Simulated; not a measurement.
## ZrSe₂: single-point calculation

The run: single-point calculation of ZrSe₂ (3 atoms in the cell). Method and program: DFT, r2SCAN, plane waves, PAW, Ueff = 4 eV on Zr d, no spin polarisation.

The structure derives from an entry of the Crystallography Open Database. Figures and captions count atoms from 1; the log counts them from 0 in places.

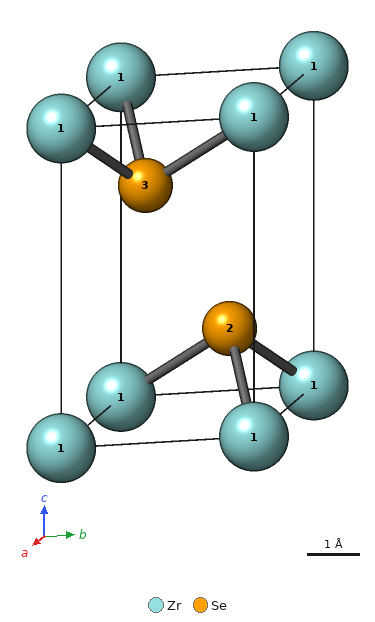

**Figure 1.** The input geometry (ball-and-stick view of the cell of the calculation, seen slightly off an axis; atoms are numbered from 1 in the order of the input).

Key numbers

```csv
quantity,value
outcome,converged
space group (tolerance 0.01 Å),P-3m1 (164)
electrons treated,44
free energy,−15152.4846 eV
Fermi energy,8.679 eV
gap on the k-point mesh,1.67 eV
pressure,3.37 GPa
largest force (length of the vector),0.247 eV/Å
hardware,"2 threads of an Arm (aarch64) CPU, shared host"
wall time,25 s (CPU time 49 s)
peak memory,0.99 GiB
```

Settings chosen away from the usual ones: kpoints.mp_grid.shift set to [0.5, 0.5, 0.5]; scf.occupations.width set to 0.005 (from 0.02); hamiltonian.hubbard set to {"sites": [{"species": "Zr", "l": "d", "u_eff": 4.0}], "double_counting": "fll"}. The program warns: the k-point mesh lowers the symmetry that the run can use.

Input file
```yaml
crystal:
  lattice:
    - [3.8097603118, 0.0, 0.0]
    - [-1.9048801559, 3.2993492124, 0.0]
    - [0.0, 0.0, 6.4115713525]
  atoms:
    - { symbol: Zr, position: [0.0, 0.0, 0.0] }
    - { symbol: Se, position: [0.3333333333, 0.6666666667, 0.2435980369] }
    - { symbol: Se, position: [0.6666666667, 0.3333333333, 0.7564019631] }
basis:
  ecutwfc: 500
kpoints:
  mp_grid: { grid: [9, 9, 6], shift: [0.5, 0.5, 0.5] }
hamiltonian:
  xc: r2scan
  hubbard: { sites: [{ species: Zr, l: d, u_eff: 4.0 }], double_counting: fll }
scf:
  occupations: { method: gaussian, width: 0.005 }
output:
  forces: true
  eigenvalues: true
  stress: true
```

Launch command:
```bash
dft run input.yaml --threads 2 --pin off --max-ram 6144MiB --backend cpu --events-out ev --progress --plain --runs-dir out
```

The program's output
```
Warning: crystal.symmetry: narrowed to the stabiliser of the k-point mesh — unitary ops 12 → 4; excluded 8 operations that carry a point of the 9×9×6 mesh (shift [0.5, 0.5, 0.5]) off the mesh (the run samples exactly the mesh kpoints.mp_grid names, as under crystal.symmetry.detect: false, and its converged state has the mesh's symmetry, not the crystal's; ε∞, the Born charges and the force constants of a linear response (`dielectric:` by the response, `phonons.method: dfpt`) are averaged over those of the crystal's operations that the state keeps within a tolerance, where `mesh_tensors`, `unaveraged_element` or `gamma_mean_max_change_ev_ang2` stands beside them; a row that `dielectric.field_direction` solves alone is averaged likewise, with nothing beside; a Γ-centred mesh of equal divisions is mapped onto itself by every operation and keeps the whole group, as does a half-shifted one under kpoints.further_shifts: images)
Zr: projections on atomic orbitals take those of the free atom [Ar 3d10] 4s2 4p6 4d2 5s2, of charge +0.00 (hamiltonian.pseudopotentials.projection_atoms); the dataset's partial waves leave at most 4.4e-6 of an orbital's norm unspanned inside its sphere
Se: projections on atomic orbitals take those of the free atom [Ar] 3d10 4s2 4p4, of charge +0.00 (hamiltonian.pseudopotentials.projection_atoms); the dataset's partial waves leave at most 2.3e-6 of an orbital's norm unspanned inside its sphere
Engine: dft, aarch64-unknown-linux-gnu
Pseudopotentials: kind: paw
Pseudopotential: Zr, paw, valence charge 12, recommended cutoff 500 eV (meta_gga), Zr.paw
Pseudopotential: Se, paw, valence charge 16, recommended cutoff 500 eV (meta_gga), Se.paw
Functional definition: r2SCAN
  parameter k0 = 0.174
  parameter k1 = 0.065
  parameter a1 = 4.9479
  exchange = r2scan_x(k0 = k0, k1 = k1, a1 = a1)
  correlation = r2scan_c
Crystal: 3 atoms, lattice volume = 80.592 Å³
Basis set: ecut = 500 eV, 2033 PW (Γ), exchange–correlation on 120×120×192 points (64 copies of the dense FFT grid, shifted against one another)
Bands: 27, of which v1, the nominal top of the filled ones, is band 22 counted from 1 (21 counted from 0)
Symmetry: 4 space group operations
k-points: 135 of 486
Non-local potential: Zr, projectors of the file, l = 0: 3, l = 1: 2, l = 2: 2, l = 3: 2
Non-local potential: Se, projectors of the file, l = 0: 2, l = 1: 2, l = 2: 3, l = 3: 1
PAW form: soft (Blöchl's): semilocal exchange-correlation on the pseudo side does not see the compensation charge
PAW frozen core: Zr, regenerated for the run's functional (the file was generated under x = pbe(κ = 0.804, μ = 0.2195149727645171), c = pbe(β = 0.06672455060314922))
PAW frozen core: Se, regenerated for the run's functional (the file was generated under x = pbe(κ = 0.804, μ = 0.2195149727645171), c = pbe(β = 0.06672455060314922))
PAW one-centre angular grid: Zr, 590 points (default); XC on 160 Gauss nodes
PAW one-centre angular grid: Se, 590 points (default); XC on 160 Gauss nodes
Initial density: superposition of atomic densities (chi_scale 0.1, normalization cell, long waves of neutral atoms under a Hubbard term (reshape's long-wave potential 0.09 eV rms, cloud 2.95 Å wide))
Initial wavefunctions: pseudopotential atomic-orbital guess
Functional: x = r2scan, c = r2scan; τ floored in thin density (d = 2e-4 eV/Å³)
SCF iter   1: F=—  HF=-15152.769384 eV  |F-HF|=—  |Δ(HF+E_count)|=         —  Δρ=4.27e-2  dr2=4.07e0  dr2_τ=5.94e-2  ethr=3.10e-3  ⟨swp⟩=6.0  Hψ=14209  notcnv=0
preconditioner: auto → Resta (q_TF=auto, 2.467 Å⁻¹)  ε∞=5.3  [insulator: Δε(μ)=0.692 eV  Ē_g=8.021 eV  σ=0.005 eV  W_gap=1.00  n_scr=22 (ndim 8)  ℏωp=16.5 eV  f_vac=0.060  D(μ)=0.00/eV (n_scr^D=0)  ε∞_Penn≈5.3]
SCF iter   2: F=—  HF=-15152.432443 eV  |F-HF|=—  |Δ(HF+E_count)|=   3.37e-1  Δρ=2.36e-2  dr2=6.23e-1  dr2_τ=1.58e-2  ethr=3.10e-3  ⟨swp⟩=2.0  Hψ=5522  notcnv=0  defer=135
SCF iter   3: F=—  HF=-15152.459647 eV  |F-HF|=—  |Δ(HF+E_count)|=   2.72e-2  Δρ=9.52e-3  dr2=7.71e-2  dr2_τ=9.27e-3  ethr=1.42e-3  ⟨swp⟩=2.1  Hψ=5083  notcnv=0  defer=135
SCF iter   4: F=—  HF=-15152.483967 eV  |F-HF|=—  |Δ(HF+E_count)|=   2.43e-2  Δρ=2.44e-3  dr2=5.65e-3  dr2_τ=1.85e-4  ethr=1.75e-4  ⟨swp⟩=2.5  Hψ=6985  notcnv=0  defer=135
SCF iter   5: F=—  HF=-15152.484221 eV  |F-HF|=—  |Δ(HF+E_count)|=   2.54e-4  Δρ=9.63e-4  dr2=8.73e-4  dr2_τ=4.54e-5  ethr=1.28e-5  ⟨swp⟩=2.3  Hψ=6959  notcnv=0  defer=135
SCF iter   6: F=—  HF=-15152.484491 eV  |F-HF|=—  |Δ(HF+E_count)|=   2.69e-4  Δρ=3.12e-4  dr2=9.40e-5  dr2_τ=2.23e-6  ethr=1.98e-6  ⟨swp⟩=2.1  Hψ=6905  notcnv=0  defer=135
SCF iter   7: F=—  HF=-15152.484554 eV  |F-HF|=—  |Δ(HF+E_count)|=   6.27e-5  Δρ=5.01e-5  dr2=3.37e-6  dr2_τ=6.54e-8  ethr=2.14e-7  ⟨swp⟩=2.0  Hψ=5264  notcnv=0  defer=135
SCF iter   8: F=—  HF=-15152.484556 eV  |F-HF|=—  |Δ(HF+E_count)|=   2.91e-6  Δρ=1.50e-5  dr2=2.51e-7  dr2_τ=6.12e-9  ethr=7.66e-9  ⟨swp⟩=2.0  Hψ=4590  notcnv=0  defer=135
SCF iter   9: F=-15152.484557 eV  HF=-15152.484557 eV  |F-HF|=5.34e-9  |Δ(HF+E_count)|=   2.02e-7  Δρ=3.54e-6  dr2=1.39e-8  dr2_τ=2.23e-10  ethr=2.27e-10  ⟨swp⟩=10.6  Hψ=16383  notcnv=0
SCF 1 converged in 9 iterations: F = -15152.484557 eV  dr2 = 1.39e-8
  greatest PAW one-centre occupation: 1.000 electrons in one spin orbital (limit 2), on the Se atom at site 2 (counted from 0), in its partial waves of l = 2
```

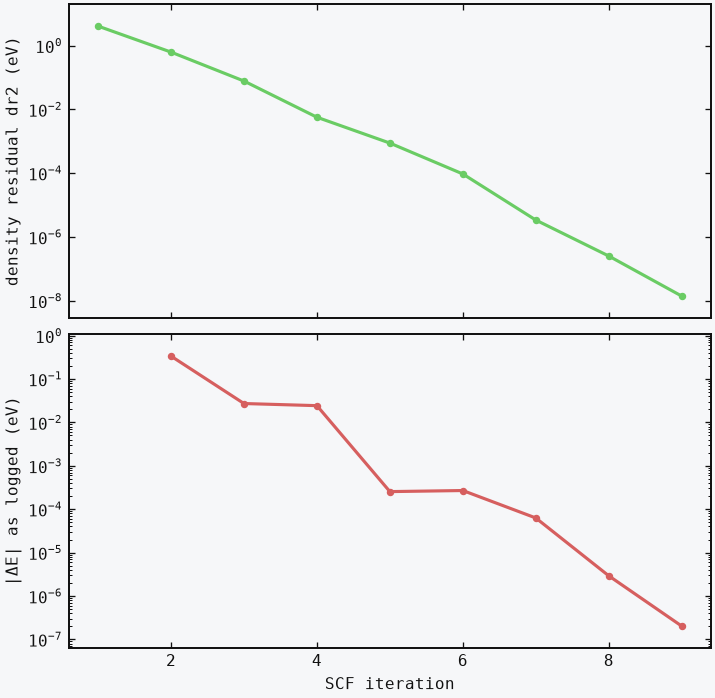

**Figure 2.** Convergence of the self-consistent field: density residual dr2 and size of the energy change against the SCF iteration. The residual falls at every step.

```
SCF converged after 9 iterations
Free energy (F): -15152.484557 eV
Harris-Foulkes:  -15152.484557 eV  (|F-HF|=5.34e-9)
Internal energy: -15152.484557 eV  (E = F + TS)
E sigma→0 (E₀):  -15152.484557 eV
Fermi energy:    8.678825 eV
--- Per-component energies (eV) ---
  E_band       = -954.391647
  E_kinetic    = 570.322186
  E_local      = -6105.909132  (includes V_loc(G=0)·N_el)
  E_nonlocal   = -1115.593049
  E_hartree    = 2880.113482
  E_xc         = -354.406579
  E_vxc        = -424.774469  (∫ρ·V_xc dr)
  E_hubbard    = 3.334043  (on-site DFT+U / exact-exchange correction)
  E_vhub       = 1.878308  (the Hubbard potential's part of the band-sum identity)
  E_paw        = -6818.510995  (= ΣΔE_a)
  E_vpaw       = 336.851023  (= ΣTr[D̂ρ^β])
  E_aug_tail   = -0.000409  (compensation charges beyond the density's cutoff)
  E_vtau       = 22.605324  (kinetic-family band-sum trace: ∫τ·v_τ [+ j·A + Jᵃ·Aᵃ] dr)
  E_ewald      = -4208.139821
  E_core_change = -3.694282  (= ΣΔE_core)
  E_smearing   = -0.000000  (= −TS)
  E_closure    = 0.000000  (closes the sum)
  Σ components = -15152.484557   (vs F -15152.484557, Δ=0.00e0)
--- Forces (eV/Å), atoms counted from 1 ---
  atom   1  Zr     0.00000000     0.00000000     0.00000000
  atom   2  Se    -0.00013742     0.00007934     0.24701969
  atom   3  Se     0.00013742    -0.00007934    -0.24701969
  max |Σ_I F_I| component: 2.78e-17 eV/Å
--- Stress (GPa, compression-positive) ---
        4.140950       0.006960      -0.000868
        0.006960       4.148987       0.000501
       -0.000868       0.000501       1.822832
  P = ⅓ Tr σ = 3.3709 GPa (33.709 kbar)
--- Band table (eV; the first three rows and the last of 135) ---
  k-point 0: bands = ["-43.9871", "-39.3597", "-39.3596", "-39.3594", "-39.3593", "-39.3522", "-39.3522", "-39.3521", "-39.3521", "-39.3509", "-39.3508", "-21.2572", "-21.1795", "-21.1679", "-5.4752", "-4.3640", "3.7881", "5.1313", "5.3020", "7.2899", "7.6648", "7.7908", "10.2972", "10.3557", "10.7927", "12.2580", "12.5199"]
  k-point 1: bands = ["-43.9868", "-39.3598", "-39.3596", "-39.3594", "-39.3593", "-39.3522", "-39.3522", "-39.3521", "-39.3521", "-39.3509", "-39.3508", "-21.2572", "-21.1795", "-21.1679", "-5.4064", "-4.4625", "4.0835", "5.1105", "5.3126", "7.0750", "7.4011", "7.6391", "10.2847", "10.3576", "11.0234", "12.2541", "12.6284"]
  k-point 2: bands = ["-43.9865", "-39.3598", "-39.3596", "-39.3593", "-39.3593", "-39.3522", "-39.3522", "-39.3521", "-39.3521", "-39.3509", "-39.3507", "-21.2572", "-21.1795", "-21.1679", "-5.3206", "-4.5778", "4.5399", "4.9929", "5.3225", "6.6005", "7.2858", "7.5955", "10.2758", "10.3551", "11.1890", "12.3015", "12.7078"]
  k-point 134: bands = ["-43.9762", "-39.3598", "-39.3595", "-39.3590", "-39.3577", "-39.3524", "-39.3521", "-39.3521", "-39.3518", "-39.3506", "-39.3504", "-21.3375", "-21.2185", "-21.2018", "-4.5836", "-4.2158", "3.5022", "4.4362", "5.3461", "5.5250", "6.8206", "6.8236", "9.5119", "11.4924", "11.8861", "12.8716", "13.4333"]
Occupation matrices written to [file]
```

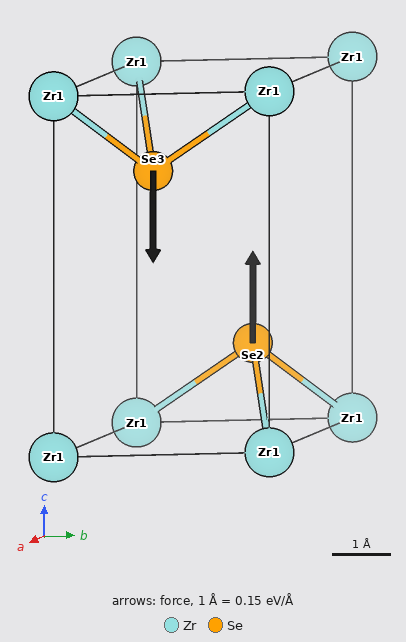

**Figure 3.** Forces on the atoms as black arrows (ball-and-stick view of the cell of the calculation, seen slightly off an axis; atoms are numbered from 1 in the order of the input). The largest act on Se2, Se3 (0.25 eV/Å). The geometry is not a stationary point of this energy.
